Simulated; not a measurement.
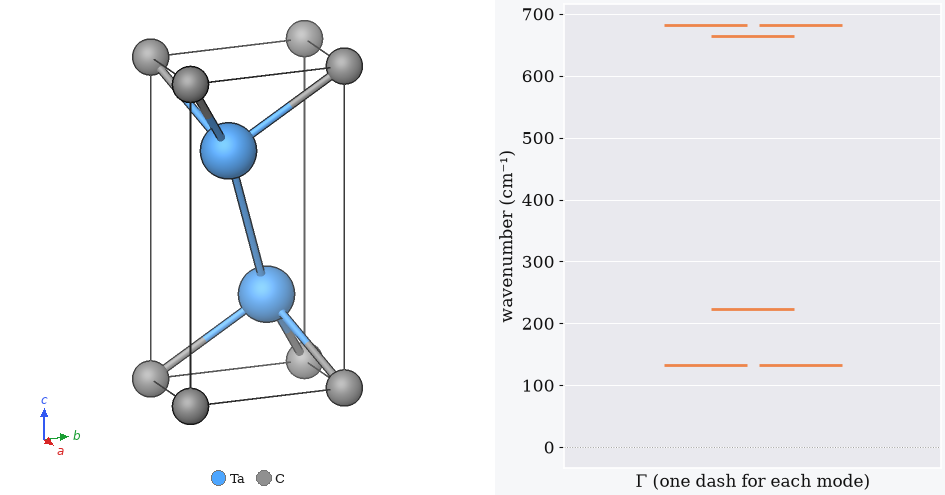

Plotted: zone-centre optical phonon frequencies (the three acoustic modes are left out) for Ta₂C, space group P-3m1 (No. 164). The conventional cell is drawn beside the plot.

Starting cell:
```yaml
crystal:
  lattice:
    - [3.06637, 0.00000, 0.00000]
    - [-1.53318, 2.65555, 0.00000]
    - [0.00000, 0.00000, 4.87161]
  atoms:
    - { symbol: Ta, position: [0.33333, 0.66667, 0.25367] }
    - { symbol: Ta, position: [0.66667, 0.33333, 0.74633] }
    - { symbol: C, position: [0.00000, 0.00000, 0.00000] }
```

Method: harmonic phonon frequencies at the zone centre with atoms at rest in the given cell, without the long-range term of polar modes, the three translations left out, imaginary frequencies are negative; plane waves with PAW datasets, Γ-centred k mesh. Level: LDA, no spin polarisation.

- wave cutoff: 420 eV
- k mesh: 18×18×10
- occupations: Fermi–Dirac
- smearing width: 0.15 eV
- pressure: 3 GPa
- phonon method: linear response

> Are there unstable modes?

No frequency is imaginary, so the structure is stable to these displacements (zone-boundary modes weren't tested here).

> What is the highest frequency?

The highest mode lies at 682.0 cm⁻¹.

Note: metal sensitive to the k mesh.

The computed values:

```csv
frequency (cm⁻¹)
132.3
132.3
223.6
664.2
682.0
682.0
```

Cost: the LDA phonon run behind this took 5.2 min of wall time on one thread of Arm Neoverse V1, with a peak memory of 1.9 GiB. The command was `dft run input.yaml --threads 1 --pin off --max-ram 3072MiB --backend cpu --events-out ev --progress --plain --runs-dir out`. The host was shared with other jobs. The program was a development build.
